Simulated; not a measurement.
## MoN2: 5 runs along one coordinate

System: MoN2 (Amm2, 6 atoms in the cell).
Method: DFT PBE, scalar-relativistic, plane waves, PAW, no spin polarisation.

The 5 runs differ only in the geometry, by a shift of atoms along one path in a fixed cell. The shift s is measured from run 3: N3 moves along the Cartesian direction (0.71, 0.71, 0.00). The structure derives from a Materials Project entry.

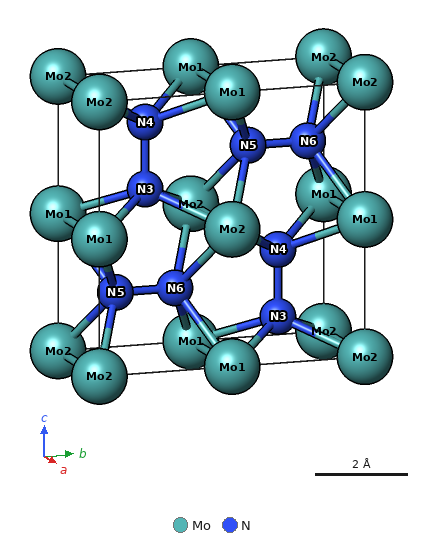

Figure 1. The structure of run 3 (ball-and-stick view of the cell 2 times as large as that of the calculation, set on its symmetry axes, seen slightly off an axis; atoms are numbered from 1 in the order of the input).

## Input of run 3
```yaml
crystal:
  lattice:
    - [4.3330619473, 0.0, 0.0]
    - [0.0, 4.3330619473, 0.0]
    - [0.0, 0.0, 2.7518917152]
  atoms:
    - { symbol: Mo, position: [0.5, 0.5, 0.0] }
    - { symbol: Mo, position: [0.0, 0.0, 0.0] }
    - { symbol: "N", position: [0.8683213278, 0.3683213278, 0.5] }
    - { symbol: "N", position: [0.1120960272, 0.6120960272, 0.5] }
    - { symbol: "N", position: [0.3879039728, 0.1120960272, 0.5] }
    - { symbol: "N", position: [0.6120960272, 0.8879039728, 0.5] }
basis:
  ecutwfc: 420
kpoints:
  mp_grid: { grid: [12, 12, 18] }
hamiltonian:
  xc: pbe
scf:
  occupations: { method: gaussian, width: 0.15 }
output:
  forces: true
  stress: true
  eigenvalues: true
```

Command:
```bash
dft run input.yaml --threads 1 --pin off --max-ram 2560MiB --backend cpu --events-out ev --progress --plain --runs-dir out
```

Run 4 differs from it as follows:
```diff
-    - { symbol: "N", position: [0.8683213278, 0.3683213278, 0.5] }
+    - { symbol: "N", position: [0.8813764245, 0.3813764245, 0.5] }
```

## Results, with one run withheld

| run | shift s of N3 (Å) | free energy per atom, from the lowest run given (meV) | pressure (GPa) | force along the path (eV/Å) |
| --- | --- | --- | --- | --- |
| 1 | −0.0800 | 73.23 | 0.25 | 5.097 |
| 2 | −0.0400 | 41.69 | −0.46 | 4.346 |
| 3 | 0.0000 | 15.53 | −0.89 | 3.481 |
| 4 | 0.0800 | ? | ? | ? |
| 5 | 0.2000 | 0.00 | 3.28 | −3.511 |

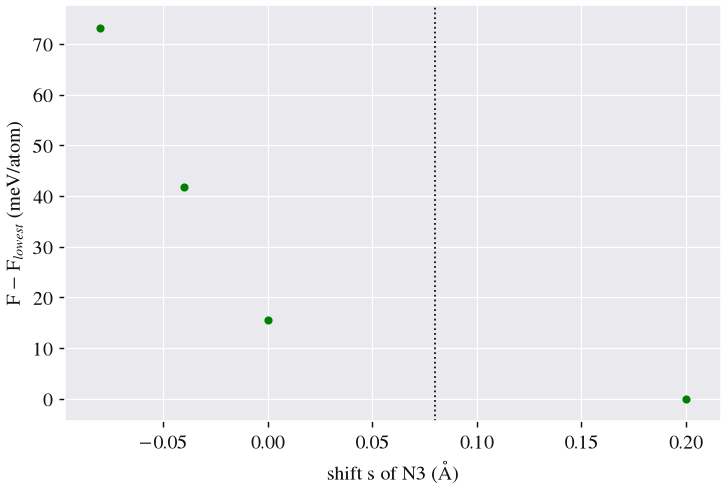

Figure 2. Free energy per atom of the runs given; the dotted line marks run 4.

Estimate the energy of run 4 from the others.

A quadratic polynomial in the coordinate, fitted to the 4 runs given, misses them by at most 0.64 meV per atom. With x = s − 0.0200, it reads F = 6.0891 − 445.5 x + 2286.5 x² (meV per atom). At run 4 it gives −12.41 meV per atom, and the run itself gives −17.32. The slope of the fit gives a force −dF/ds of 1.027 eV/Å along the path (summed over the atoms that move), and the printed forces give 1.346 eV/Å. The fit has its minimum at s = 0.1174 Å. So low a polynomial doesn't follow these energies more closely.

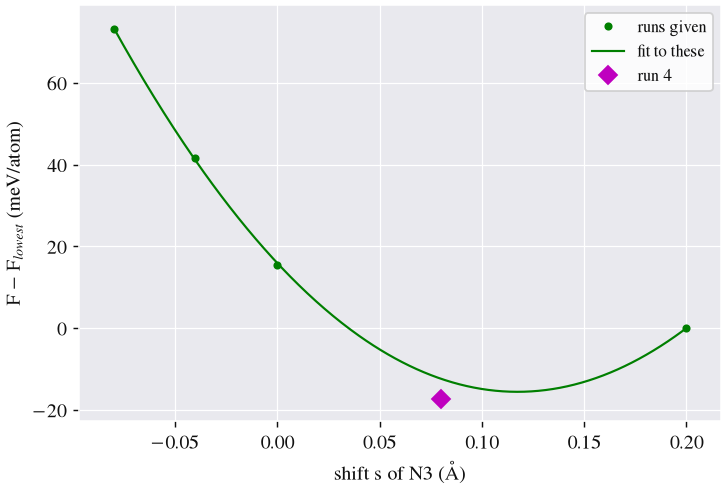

Figure 3. The fit and the withheld run.

## Output, shortened to warnings, some set-up lines, iterations and results (run 4)
```
Basis set: ecut = 420 eV, 1009 PW (Γ), exchange–correlation on 60×60×40 points (8 copies of the dense FFT grid, shifted against one another)
Symmetry: 4 space group operations
k-points: 430 of 2592 (time reversal used)
Initial density: superposition of atomic densities (neutral atoms: chi_scale 0, normalization atom), corrected by the library's trained network
[...]
SCF iter   1: F=—  HF=-11447.414387 eV  |F-HF|=—  |Δ(HF+E_count)|=         —  Δρ=1.92e-2  dr2=2.25e-1  ethr=1.77e-3  ⟨swp⟩=5.1  Hψ=52943  notcnv=0
SCF iter   2: F=—  HF=-11447.384931 eV  |F-HF|=—  |Δ(HF+E_count)|=   2.95e-2  Δρ=8.99e-3  dr2=4.83e-2  ethr=4.68e-4  ⟨swp⟩=1.0  Hψ=16340  notcnv=0
SCF iter   3: F=—  HF=-11447.377346 eV  |F-HF|=—  |Δ(HF+E_count)|=   7.58e-3  Δρ=1.88e-3  dr2=9.13e-4  ethr=1.01e-4  ⟨swp⟩=2.0  Hψ=15959  notcnv=0
SCF iter   4: F=—  HF=-11447.377176 eV  |F-HF|=—  |Δ(HF+E_count)|=   1.70e-4  Δρ=2.77e-4  dr2=4.68e-5  ethr=1.90e-6  ⟨swp⟩=2.7  Hψ=19717  notcnv=0
SCF iter   5: F=—  HF=-11447.377269 eV  |F-HF|=—  |Δ(HF+E_count)|=   9.30e-5  Δρ=8.22e-5  dr2=2.78e-6  ethr=9.76e-8  ⟨swp⟩=2.1  Hψ=18236  notcnv=0
SCF iter   6: F=—  HF=-11447.377269 eV  |F-HF|=—  |Δ(HF+E_count)|=   1.15e-7  Δρ=2.35e-5  dr2=3.46e-7  ethr=5.78e-9  ⟨swp⟩=2.0  Hψ=18561  notcnv=0
SCF iter   7: F=-11447.377269 eV  HF=-11447.377269 eV  |F-HF|=8.44e-9  |Δ(HF+E_count)|=   1.99e-8  Δρ=6.02e-6  dr2=2.13e-8  ethr=2.08e-10  ⟨swp⟩=8.2  Hψ=48819  notcnv=0
SCF 1 converged in 7 iterations: F = -11447.377269 eV  dr2 = 2.13e-8
SCF converged after 7 iterations
Free energy (F): -11447.377269 eV
Harris-Foulkes:  -11447.377269 eV  (|F-HF|=8.44e-9)
Internal energy: -11447.356410 eV  (E = F + TS)
E sigma→0 (E₀):  -11447.366840 eV
Entropy (-TS):   -0.020860 eV (-3.477 meV/atom)
Fermi energy:    19.073541 eV
--- Per-component energies (eV) ---
  E_band       = -12.182745
  E_kinetic    = 1407.907718
  E_local      = -2007.266508  (includes V_loc(G=0)·N_el)
  E_nonlocal   = 466.348102
  E_hartree    = 623.472230
  E_xc         = -607.851909
  E_vxc        = -764.690402  (∫ρ·V_xc dr)
  E_paw        = -6909.495334  (= ΣΔE_a)
  E_vpaw       = -361.425244  (= ΣTr[D̂ρ^β])
  E_aug_tail   = 0.000379  (compensation charges beyond the density's cutoff)
  E_ewald      = -4420.471087
  E_smearing   = -0.020860  (= −TS)
  E_closure    = -0.000000  (closes the sum)
  Σ components = -11447.377269   (vs F -11447.377269, Δ=0.00e0)
--- Forces (eV/Å), atoms counted from 1 ---
  atom   1  Mo    -0.27237254    -0.06367811     0.00000000
  atom   2  Mo    -0.06367811    -0.27237254     0.00000000
  atom   3  N      0.95198800     0.95198800     0.00000000
  atom   4  N     -0.48287454    -0.48287454     0.00000000
  atom   5  N     -0.09295908    -0.04003866     0.00000000
  atom   6  N     -0.04003866    -0.09295908     0.00000000
  max |Σ_I F_I| component: 6.51e-5 eV/Å
--- Stress (GPa, compression-positive) ---
       -1.175984      -0.909129       0.000000
       -0.909129      -1.175984       0.000000
        0.000000       0.000000       0.364425
  P = ⅓ Tr σ = -0.6625 GPa (-6.625 kbar)
```

Run times: 5 timed runs behind this (PBE single point; inputs of 6 atoms) took 27 to 36 s of wall time each (median 28 s), on one thread of Intel Xeon 6975P-C (Granite Rapids). The hosts were shared, so the times are rough. The program was a development build.
